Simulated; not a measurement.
# Run report: InSe, band-structure calculation (part 2 of 2)

The same run, continued: InSe (R3m, 4 atoms in the cell); DFT, PBE, PAW with the program's default frozen-core files, scalar-relativistic, no spin polarisation; cutoff 420 eV, 7×7×7 k-mesh, Fermi–Dirac smearing of 0.01 eV. The structure derives from an entry of the Crystallography Open Database. It belongs to a series of runs on one base structure; here: PAW files in place of LAPW.

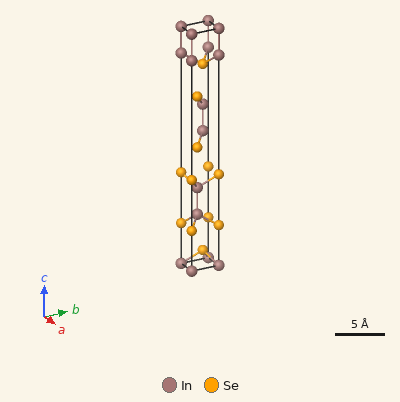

Figure 1. The structure as given in the input (ball-and-stick view of the cell 3 times as large as that of the calculation, set on its symmetry axes, seen slightly off an axis).

File dos.tsv, continued
```
-1.600000	2.727499e0	5.664986e1
-1.400000	1.795147e0	5.708202e1
-1.200000	1.686555e0	5.746343e1
-1.000000	9.067153e-1	5.769373e1
-0.800000	5.659135e-1	5.784181e1
-0.600000	3.400040e-1	5.793085e1
-0.400000	2.004472e-1	5.798744e1
-0.200000	0.000000e0	5.800000e1
0.000000	0.000000e0	5.800000e1
0.200000	0.000000e0	5.800000e1
0.400000	2.322325e-3	5.800003e1
0.600000	1.574487e-2	5.800159e1
0.800000	3.744674e-2	5.800672e1
1.000000	1.519938e-1	5.801711e1
1.200000	8.011205e-1	5.810559e1
1.400000	1.534805e0	5.832699e1
1.600000	4.364031e0	5.885480e1
1.800000	4.572433e0	5.984070e1
2.000000	3.712698e0	6.068025e1
2.200000	2.351058e0	6.134414e1
2.400000	1.255702e0	6.163771e1
2.600000	1.200646e0	6.190751e1
2.800000	1.147664e-2	6.200000e1
3.000000	3.497555e-1	6.202262e1
3.200000	1.365183e0	6.216056e1
3.400000	4.668861e0	6.274209e1
3.600000	3.577869e0	6.371903e1
3.800000	1.928141e0	6.413149e1
4.000000	4.338992e0	6.472972e1
4.200000	5.499941e0	6.581071e1
4.400000	5.182305e0	6.682546e1
4.600000	1.490989e0	6.757429e1
4.800000	7.338963e-1	6.776342e1
5.000000	4.675087e-1	6.788176e1
5.200000	7.012387e-1	6.797782e1
5.400000	1.232018e0	6.818058e1
5.600000	1.899511e0	6.846855e1
5.800000	2.323884e0	6.892919e1
6.000000	2.320463e0	6.939532e1
6.200000	1.209393e0	6.976488e1
6.400000	4.958929e-1	6.991994e1
6.600000	1.833216e-1	6.998292e1
6.800000	1.935970e-2	6.999988e1
7.000000	0.000000e0	7.000000e1
7.200000	0.000000e0	7.000000e1
7.400000	0.000000e0	7.000000e1
7.600000	0.000000e0	7.000000e1
7.800000	0.000000e0	7.000000e1
8.000000	0.000000e0	7.000000e1
```

File populations.tsv
```
# site	symbol	l	j	q
# orbitals = lowdin
# n_electrons = 58.000000
# spilling = 0.001833
0	In	0_5S	-	1.129281
0	In	1_5P	-	1.654175
0	In	2_4D	-	9.985953
1	In	0_5S	-	1.129775
1	In	1_5P	-	1.653045
1	In	2_4D	-	9.985869
2	Se	0_4S	-	1.750208
2	Se	1_4P	-	4.430812
2	Se	2_3D	-	9.999688
3	Se	0_4S	-	1.748392
3	Se	1_4P	-	4.426735
3	Se	2_3D	-	9.999761
```

File rho_z.tsv
```
# z_ang	rho[e/angstrom^3]
# format = dft-planar-average/11
# lattice	1.999999650	1.154700336	8.316670000
# lattice	-1.999999650	1.154700336	8.316670000
# lattice	0.000000000	-2.309400673	8.316670000
# sites	4
# site	49	0.000000000	0.000000000	0.000000000
# site	49	0.000000000	0.000000000	2.799391122
# site	34	0.000000000	0.000000000	15.356731155
# site	34	0.000000000	0.000000000	20.708508300
0.000000	6.969526e-1
0.319680	7.016393e-1
0.639360	6.778663e-1
0.959040	6.165623e-1
1.278720	5.238975e-1
1.598400	4.171081e-1
1.918079	3.154554e-1
2.237759	2.328732e-1
2.557439	1.754955e-1
2.877119	1.433620e-1
3.196799	1.323092e-1
3.516479	1.392429e-1
3.836159	1.683111e-1
4.155839	2.322803e-1
4.475519	3.471824e-1
4.795199	5.051816e-1
5.114878	6.442852e-1
5.434558	6.858839e-1
5.754238	6.281883e-1
6.073918	5.622549e-1
6.393598	5.784422e-1
6.713278	6.822914e-1
7.032958	7.925945e-1
7.352638	8.220083e-1
7.672318	7.701875e-1
7.991998	7.091028e-1
8.311678	6.881770e-1
```

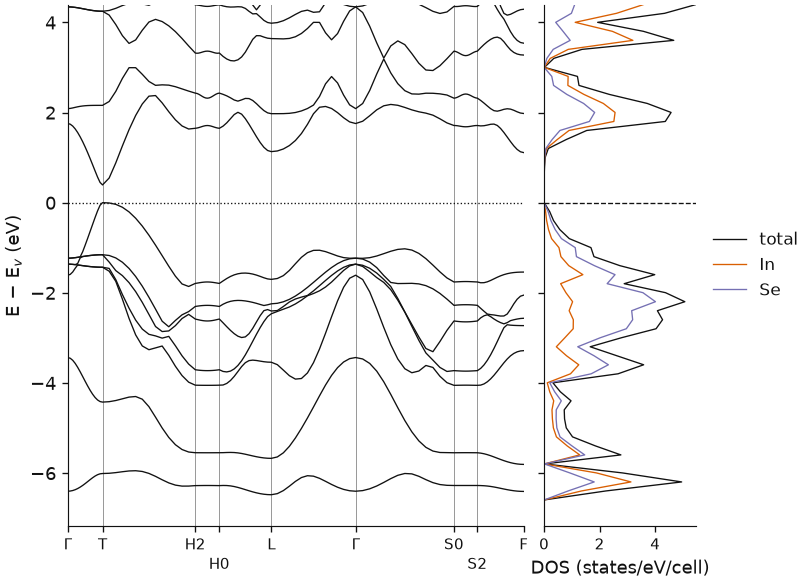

Figure 2. Band structure along Γ–T–H2–H0–L–Γ–S0–S2–F and density of states (projected on Löwdin-orthogonalised atomic shells), with energies from the valence-band top. There is a gap of 0.39 eV on this path, direct, at T.

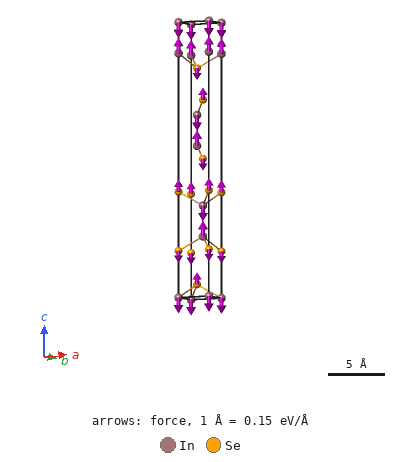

Figure 3. Forces on the atoms as pink arrows (ball-and-stick view of the cell 3 times as large as that of the calculation, set on its symmetry axes, seen at an oblique angle). The largest act on In1 (0.22 eV/Å); In2 (0.21 eV/Å); Se3 (0.17 eV/Å); Se4 (0.16 eV/Å). Atoms are counted from 1 in the order of the input and aren't labelled in the picture. The geometry is not a stationary point of this energy.

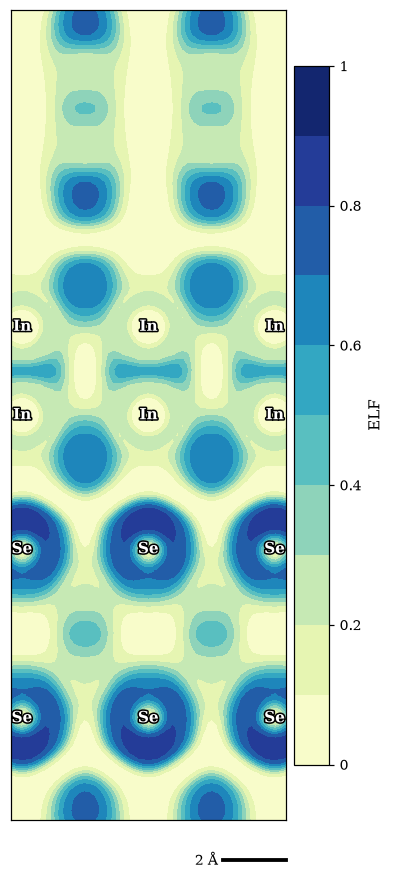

Figure 4. Electron localisation function on the (100) plane of the conventional cell. The section cuts through In and Se sites. In–In (2.80 Å): the ELF is about 0.55 at the midpoint. The fields are those of the smooth PAW valence density.

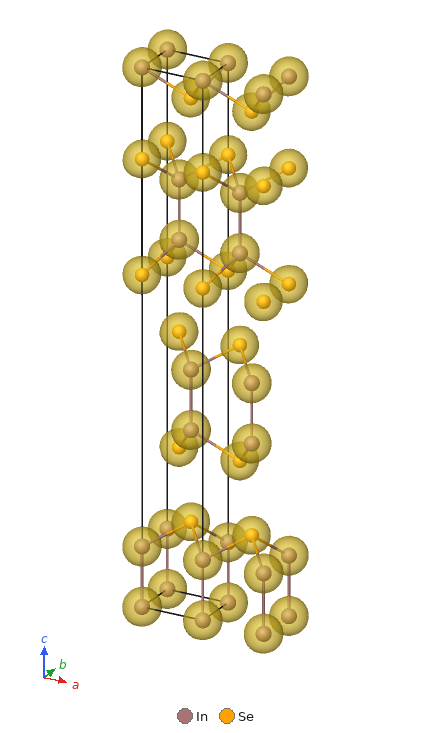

Figure 5. Isosurface of the valence charge density (pseudo) at 0.8 e/Å³ (yellow), seen slightly off an axis. Sticks mark near contacts. The outline is the cell set on symmetry axes. At this value the density breaks into separate islands; it holds about 70 % of the electrons treated as valence (semicore included). It is pinched off along the In–Se (2.64 Å) and In–In (2.80 Å) contacts. On the grid the lowest density along these lines, outside the cores, is 0.4 e/Å³ (In–Se, 2.64 Å) and 0.33 e/Å³ (In–In, 2.80 Å).

This output came from the following input.

Input
```yaml
crystal:
  lattice:
    - [1.9999996503, 1.1547003365, 8.31667]
    - [-1.9999996503, 1.1547003365, 8.31667]
    - [0.0, -2.309400673, 8.31667]
  atoms:
    - { symbol: In, position: [0.0, 0.0, 0.0] }
    - { symbol: In, position: [0.1122, 0.1122, 0.1122] }
    - { symbol: Se, position: [0.6155, 0.6155, 0.6155] }
    - { symbol: Se, position: [0.83, 0.83, 0.83] }
kpoints:
  mp_grid: { grid: [7, 7, 7] }
  band_path:
    path:
      - [0.0, 0.0, 0.0]
      - [-0.5, -0.5, -0.5]
      - [-0.5, -0.1795180059, -0.8204819941]
      - [-0.1795180059, 0.1795180059, -0.5]
      - [0.0, 0.0, -0.5]
      - [0.0, 0.0, 0.0]
      - [0.0, 0.3397590029, -0.3397590029]
      - [-0.3397590029, 0.0, -0.6602409971]
      - [-0.5, 0.0, -0.5]
    npoints: 14
scf:
  occupations: { method: fermi_dirac, width: 0.01 }
hamiltonian:
  xc: pbe
  pseudopotentials: { kind: paw }
output:
  forces: true
  stress: true
  eigenvalues: true
  efg: { contact_densities: true }
  populations: true
  bader: true
  dos: { projected: true, de: 0.2, e_range: [-14, 8] }
  write_density: true
  write_potential: true
  elf: true
  volumetric_format: npy
```

Launched with:
```bash
dft run input.yaml --threads 1 --pin off --max-ram 4096MiB --backend cpu --events-out ev --progress --plain --runs-dir out
```

Results in brief

```csv
quantity,value
outcome,converged
space group (tolerance 0.01 Å),R3m (160)
electrons treated,58
free energy,−22135.8517 eV
Fermi energy,7.711 eV
gap on the k-point mesh,0.74 eV
pressure,2.90 GPa
field gradient V_zz (10²¹ V/m²),"In −10.68, In −10.70, Se −6.01, Se −6.41"
largest force (length of the vector),0.216 eV/Å
hardware,"1 thread of Arm Neoverse V2, 24 GiB of memory available, shared host"
wall time,65 s
peak memory,0.53 GiB
```

The program warns: the field gradients leave out spin–orbit coupling.
